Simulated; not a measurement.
Input file:

```
crystal:
  lattice:
    - [-1.5507814596, 1.5507814596, 7.1797883404]
    - [1.5507814596, -1.5507814596, 7.1797883404]
    - [1.5507814596, 1.5507814596, -7.1797883404]
  atoms:
    - { symbol: Al, position: [0.0, 0.0, 0.0] }
    - { symbol: Al, position: [0.8061064483, 0.8061064483, 0.0] }
    - { symbol: Al, position: [0.1938935517, 0.1938935517, 0.0] }
    - { symbol: Ru, position: [0.6059854242, 0.6059854242, 0.0] }
    - { symbol: Ru, position: [0.3940145758, 0.3940145758, 0.0] }
basis:
  ecutwfc: 420
kpoints:
  mp_grid: { grid: [16, 16, 16] }
  band_path:
    path:
      - [[0.0, 0.0, 0.0], [0.0, 0.0, 0.5], [0.25, 0.25, 0.25], [0.0, 0.5, 0.0], [0.0, 0.0, 0.0], [0.5, 0.5, -0.5], [0.26166321, 0.73833679, -0.26166321]]
      - [[-0.26166321, 0.26166321, 0.26166321], [0.0, 0.0, 0.0]]
      - [[0.0, 0.0, 0.5], [-0.02332641, 0.02332641, 0.5]]
      - [[0.5, 0.5, -0.02332641], [0.5, 0.5, -0.5]]
    npoints: 14
hamiltonian:
  xc: lda
scf:
  occupations: { method: gaussian, width: 0.1 }
  n_extra_bands: 12
output:
  forces: true
  stress: true
  eigenvalues: true
  populations: true
  dos: { projected: true, de: 0.02, nscf_kmesh: { grid: [24, 24, 24] } }
  bader: true
  write_density: true
  write_potential: true
  elf: true
  volumetric_format: npy
```

Launched as:

```sh
dft run input.yaml --threads 1 --pin off --max-ram 2560MiB --backend cpu --events-out ev --progress --plain --runs-dir out
```

Below, planes, directions and counts refer to the conventional cell (a = 3.10 Å, b = 3.10 Å, c = 14.36 Å, α = 90.00°, β = 90.00°, γ = 90.00°).

Space group I4/mmm; a structure from a database of computed crystals, not necessarily the ambient phase; computed pressure about −9 GPa in this cell; computed without spin polarisation.

These are results of DFT LDA, scalar-relativistic, plane waves, PAW, not measurements.

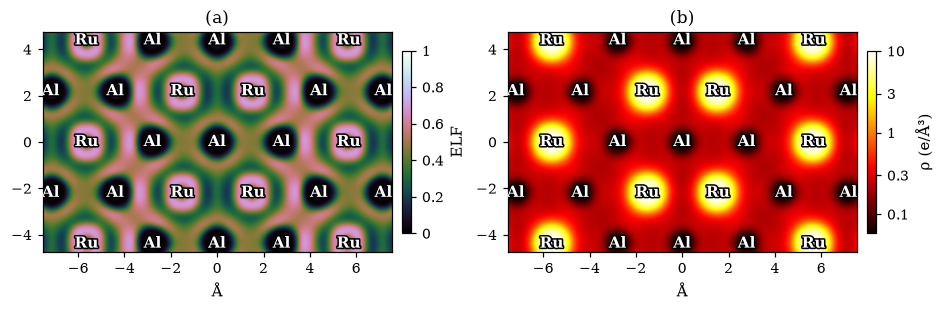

Al₃Ru₂. (a) electron localisation function; (b) valence charge density (pseudo) on the (110) plane of the conventional cell.

The density is the valence pseudo-density of a PAW calculation; it isn't the true density close to the nuclei.

Describe what can be read from this map.

Answer.
- Atoms in the plane: Al and Ru.
- Al–Ru (2.53 Å): ρ at the midpoint is about 0.41 e/Å³; the ELF is about 0.40 at the midpoint.
- Al–Al (2.72 Å): ρ at the midpoint is about 0.21 e/Å³; the ELF reaches about 0.50 near the midpoint.
- Al–Ru (2.67 Å): the density is about 0.32 e/Å³ at the midpoint; the ELF is about 0.40 at the midpoint.
- Al–Al (2.78 Å): ρ is about 0.22 e/Å³ halfway; the ELF is about 0.45 at the midpoint.
- Between the atoms the lowest density in this plane is 0.21 e/Å³.
- The features right at Ru lie inside the PAW spheres, where the map follows smoothed inner orbitals and isn't to be read closely.

What Bader charges does the calculation give?

Answer. Electrons move from Al towards Ru. Bader charges: Al +1.57 to +1.65 and Ru −2.40 e.

The LDA single point behind this (5 atoms in its input) needed 6.4 min (wall time) on one thread of Intel Xeon at 2.5 GHz (Skylake/Cascade Lake), with a peak memory of 1.5 GiB. The host was shared with other jobs. The program was a development build.
